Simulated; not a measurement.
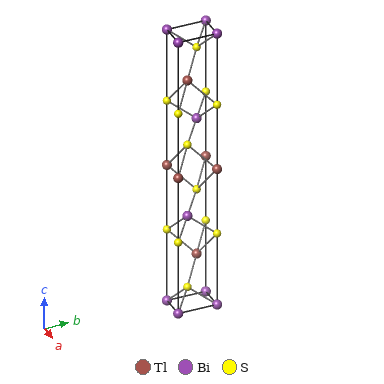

System: TlBiS₂, space group R-3m (No. 166). The picture shows the conventional cell.

Starting cell:
```cif
data_structure
_symmetry_space_group_name_H-M 'P 1'
_symmetry_Int_Tables_number 1
_cell_length_a 7.6661
_cell_length_b 7.6661
_cell_length_c 7.6661
_cell_angle_alpha 31.053
_cell_angle_beta 31.053
_cell_angle_gamma 31.052
_cell_volume 106.35
loop_
_atom_site_label
_atom_site_type_symbol
_atom_site_fract_x
_atom_site_fract_y
_atom_site_fract_z
_atom_site_occupancy
Tl1 Tl 0.50000 0.50000 0.50000 1
Bi1 Bi 0.00000 0.00000 0.00000 1
S1 S 0.26240 0.26240 0.26240 1
S2 S 0.73760 0.73760 0.73760 1
```

Calculation: periodic Kohn-Sham DFT of a crystal at fixed atoms, scaled to the stated factor times the given cell; pressure positive in compression. Level: PBEsol, no spin-orbit coupling.

```json
{"setting": "method", "value": "all-electron PAW"}
{"setting": "relativity", "value": "scalar"}
{"setting": "k mesh", "value": "8×8×8"}
{"setting": "occupations", "value": "Fermi–Dirac"}
{"setting": "smearing width", "value": "0.03 eV"}
{"setting": "nucleus", "value": "Gaussian"}
```

V(given) is 26.59 Å³/atom.

Predict the pressure against V/V(given). The V/V(given) takes the values 0.96, 0.99, 1.02, 1.06.

The pressure falls from 1.859 GPa at V/V(given) 0.96 to −3.396 GPa at 1.06, and changes sign near 0.99.

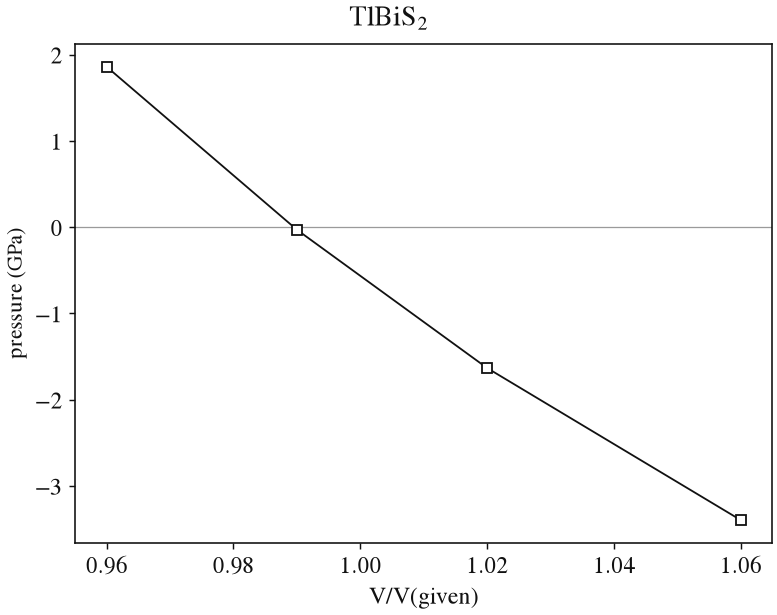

Note: field gradient without spin-orbit coupling on heavy atoms; no spin-orbit coupling on heavy atoms; small gap, it may come from the mesh; the atomic fractions, and in a volume scan the shape, are frozen while scaling, which makes layered, chain and framework solids too stiff.

Run times: 4 timed runs behind this (inputs of 4 atoms) took 11 to 12 s of wall time each, on one thread of Intel Xeon 6975P-C (Granite Rapids). Launch command: `dft run input.yaml --threads 1 --pin off --max-ram 4096MiB --backend cpu --events-out ev --progress --plain --runs-dir out`. The hosts were shared, and the program was a development build.
